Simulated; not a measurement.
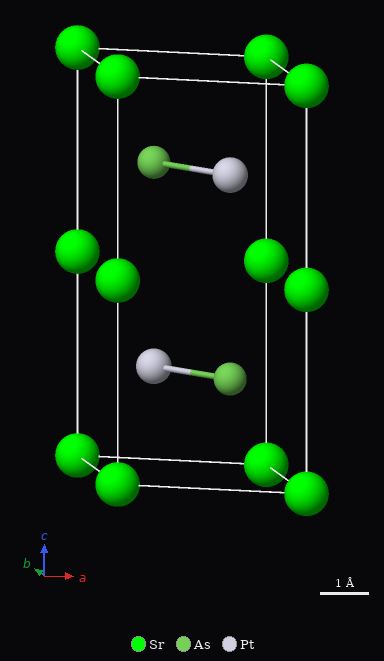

Lattice vibrations of crystalline SrAsPt, at the zone centre. Style: ball-and-stick. Shown: the cell of the calculation, slightly off an axis. Only the shorter bonds are drawn.

Level of theory: DFT LDA, scalar-relativistic, plane waves, PAW. Settings: plane-wave cutoff 420 eV; k-point mesh 12 × 12 × 4; occupations fermi dirac; smearing width 0.15 eV; no spin polarisation.

The frequencies depend somewhat on the k-mesh and the smearing.

**List the optical modes.**

The calculation's cell holds 6 atoms, so there are 15 optical modes, in 10 levels. The optical modes span 2E₂g + 2B₁g + 2A₂u + E₂u + 2E₁u + B₂u. No level is unstable.

| level | symmetry | frequency (cm⁻¹) | activity |
| --- | --- | --- | --- |
| 1 | E₂g | 54 | Raman-active |
| 2 | B₁g | 73 | silent |
| 3 | A₂u | 75 | infrared-active |
| 4 | E₂u | 90 | silent |
| 5 | B₁g | 103 | silent |
| 6 | E₁u | 104 | infrared-active |
| 7 | B₂u | 127 | silent |
| 8 | A₂u | 142 | infrared-active |
| 9 | E₁u | 223 | infrared-active |
| 10 | E₂g | 224 | Raman-active |

In this calculation the crystal has no gap, so free carriers would screen its infrared response.

The modes drawn as arrows (one member of each degenerate set), 6 of the levels:

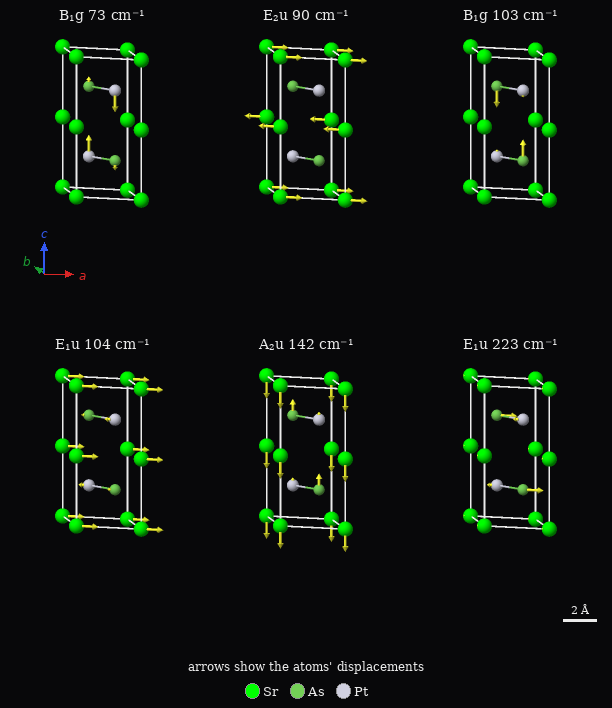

The LDA phonon run behind this took 16 min (wall time) on 2 threads of AMD EPYC (Zen 3), with a peak memory of 3.2 GiB. The command was `dft run input.yaml --threads 2 --pin off --max-ram 6144MiB --backend cpu --events-out ev --progress --plain --runs-dir out`. The host was shared with other jobs. The program was a development build.
